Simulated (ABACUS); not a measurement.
## TiMo: 7 runs along one coordinate

System: TiMo (2 atoms in the cell).
Method: Kohn-Sham DFT of a periodic cell, PBE, PseudoDojo NC SR 0.4.1 PBE standard, no spin polarisation (ABACUS 3.10.1).

The 7 runs differ only in the geometry, by an even scaling of the cell at fixed fractional positions. The structure derives from a Materials Project entry.

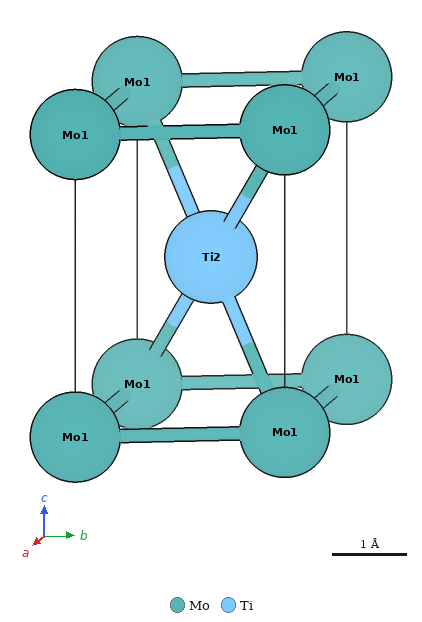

Figure 1. The structure of run 4 (ball-and-stick view of the cell of the calculation, seen slightly off an axis; atoms are numbered from 1 in the order of the input). An atom can appear more than once, as a periodic image.

**Input file of run 4**
```
INPUT_PARAMETERS
suffix              TiMo
calculation         scf
basis_type          pw
pseudo_dir          ./
symmetry            1
dft_functional      pbe
ecutwfc             84
pseudo_rcut         7
nspin               1
nbands              17
ks_solver           dav
smearing_method     fd
smearing_sigma      0.00367493
scf_thr             1e-08
scf_nmax            100
mixing_type         broyden
mixing_beta         0.7
cal_force           1
cal_stress          1
kpar                4
```

**File STRU of run 4**
```
ATOMIC_SPECIES
Mo 95.9500 Mo.upf
Ti 47.8670 Ti.upf

LATTICE_CONSTANT
1.8897261246

LATTICE_VECTORS
1.5935720000 -2.3604228448 0.0000000000
1.5935720000 2.3604228448 0.0000000000
0.0000000000 0.0000000000 4.2507215034

ATOMIC_POSITIONS
Direct

Mo
0.0
1
0.0000000000 0.0000000000 0.0000000000 1 1 1

Ti
0.0
1
0.5000000000 0.5000000000 0.5000000000 1 1 1
```

**File KPT of run 4**
```
K_POINTS
0
Gamma
10 10 6 0 0 0
```

Command:
```bash
OMP_NUM_THREADS=1 mpirun -np 4 abacus > log
```

Lattice vectors (Å) and fractional positions of run 4:
```
   1.593572   -2.360423    0.000000
   1.593572    2.360423    0.000000
   0.000000    0.000000    4.250722
Mo  0.000000  0.000000  0.000000
Ti  0.500000  0.500000  0.500000
```

Run 2 differs from it as follows:
```diff
-1.5935720000 -2.3604228448 0.0000000000
-1.5935720000 2.3604228448 0.0000000000
-0.0000000000 0.0000000000 4.2507215034
+1.5720346031 -2.3285213281 0.0000000000
+1.5720346031 2.3285213281 0.0000000000
+0.0000000000 0.0000000000 4.1932722785
```

**Results, with one run withheld**

| run | volume per atom (Å³) | free energy per atom, from the lowest run given (meV) | pressure (GPa) |
| --- | --- | --- | --- |
| 1 | 15.030 | 33.63 | 11.94 |
| 2 | 15.350 | ? | ? |
| 3 | 15.669 | 3.30 | 3.49 |
| 4 | 15.989 | 0.00 | −0.16 |
| 5 | 16.309 | 3.66 | −3.48 |
| 6 | 16.629 | 13.63 | −6.50 |
| 7 | 16.948 | 29.34 | −9.23 |

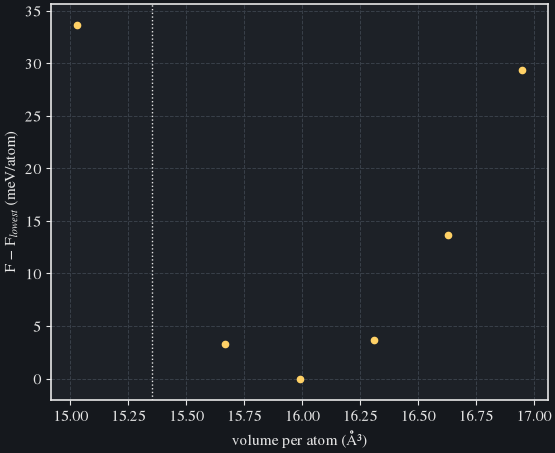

Figure 2. Free energy per atom of the runs given; the dotted line marks run 2.

Fit the runs given and predict run 2.

A cubic polynomial in V^(−2/3) (the Birch–Murnaghan form), fitted to the 6 runs given, misses them by at most 0.01 meV per atom. With x = V^(−2/3) − 0.15700 Å⁻², it reads F = 0.3206 − 1022.6 x + 7.8967e+05 x² − 5.8091e+05 x³ (meV per atom). At run 2 it gives 14.24 meV per atom, and the run itself gives 14.25. The slope of the fit gives a pressure −dF/dV of 7.53 GPa there, and the run prints 7.52 GPa. The fit has its minimum at 15.976 Å³ per atom, where V d²F/dV² gives 175 GPa. Cell shape and fractional positions are held, so this is the stiffness under even scaling; the relaxed bulk modulus wasn't computed.

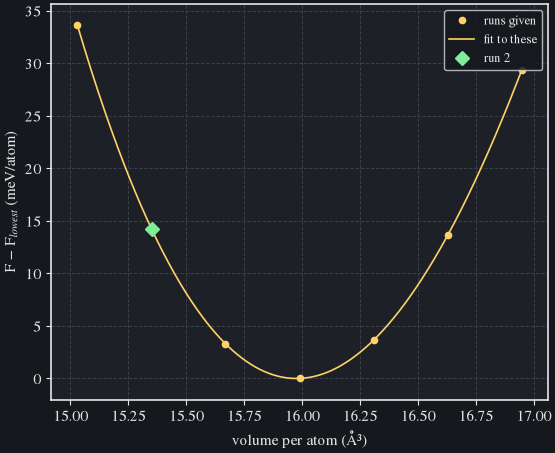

Figure 3. The fit and the withheld run.

**Some lines of the output (run 2)**
```
[...]
 E_Fermi        1.2703973385         17.2846425281
 E_Fermi        1.3349577582         18.1630321010
 E_Fermi        1.3408149693         18.2427235460
 E_Fermi        1.3333239583         18.1408031123
 E_Fermi        1.3359612442         18.1766852289
 E_Fermi        1.3359834353         18.1769871537
 E_Fermi        1.3359658466         18.1767478468
 E_Fermi        1.3359675193         18.1767706054
 E_KS(sigma->0) -259.2775840260      -3527.6525064268
 E_Fermi        1.3359719496         18.1768308821
 final etot is -3527.6608784 eV
 EFERMI = 18.176830882 eV
 TOTAL-PRESSURE: 75.154476 KBAR
 !FINAL_ETOT_IS -3527.6608783643823699 eV
```

Run times: 7 timed runs behind this (PBE equation of state; inputs of 2 atoms) needed 9.6 to 22 s of wall time each (median 12 s), on 4 MPI ranks of Intel Xeon 6975P-C (Granite Rapids). The hosts were shared with other jobs.
